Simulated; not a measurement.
```yaml
crystal:
  lattice:
    - [4.15650, 0.00000, 0.00000]
    - [0.00000, 5.87818, 0.00000]
    - [0.00000, 0.00000, 27.46951]
  atoms:
    - { symbol: In, position: [0.50000, 0.55669, 0.28933] }
    - { symbol: P, position: [0.00000, 0.76631, 0.26453] }
    - { symbol: In, position: [0.00000, 0.98310, 0.34530] }
    - { symbol: P, position: [0.50000, 0.23333, 0.34936] }
    - { symbol: In, position: [0.50000, 0.48702, 0.42512] }
    - { symbol: P, position: [0.00000, 0.73929, 0.42340] }
    - { symbol: In, position: [0.00000, 0.98417, 0.50000] }
    - { symbol: P, position: [0.50000, 0.23452, 0.50000] }
    - { symbol: In, position: [0.50000, 0.48701, 0.57487] }
    - { symbol: P, position: [0.00000, 0.73928, 0.57661] }
    - { symbol: In, position: [0.00000, 0.98308, 0.65470] }
    - { symbol: P, position: [0.50000, 0.23330, 0.65064] }
    - { symbol: In, position: [0.50000, 0.55664, 0.71067] }
    - { symbol: P, position: [0.00000, 0.76626, 0.73547] }
```

Computed with DFT PBEsol, scalar-relativistic, plane waves, PAW.

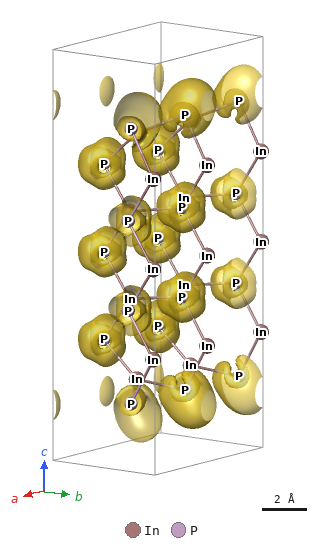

InP (slab). Isosurface of the ELF at 0.75 (yellow), seen at an oblique angle. Core shells and regions of very low density are left out. Sticks mark near contacts.

Core electrons are frozen (PAW), and the valence fields are smoothed inside the atomic spheres.

### Describe the localisation domains.

At this value the surface marks out seven regions wrapped around P (the valence shell of each), counted in one cell of 14 atoms. Counts are for one cell; the picture repeats the cell along the surface.

Values along some short contacts:
In–P (2.51 Å): the ELF peaks at about 0.85 in the valence shell of P, 0.8 Å from its nucleus, and is about 0.55 at the midpoint. In–P (2.55 Å): the ELF peaks at about 0.90 in the valence shell of P, 0.9 Å from its nucleus, and is about 0.55 at the midpoint.

### Metal or insulator at this level of theory?

It is gapped, with a Kohn–Sham gap of 1.00 eV on the k-point mesh, an upper bound to the gap of this method.

Time and hardware: the PBEsol relaxation behind this (14 atoms in its input) took 12 min of wall time on one thread of Intel Xeon Platinum 8259CL (Skylake/Cascade Lake). The command was `dft run input.yaml --threads 1 --pin off --max-ram 2560MiB --backend cpu --events-out ev --progress --plain --runs-dir out`. The host was shared, and the program was a development build.
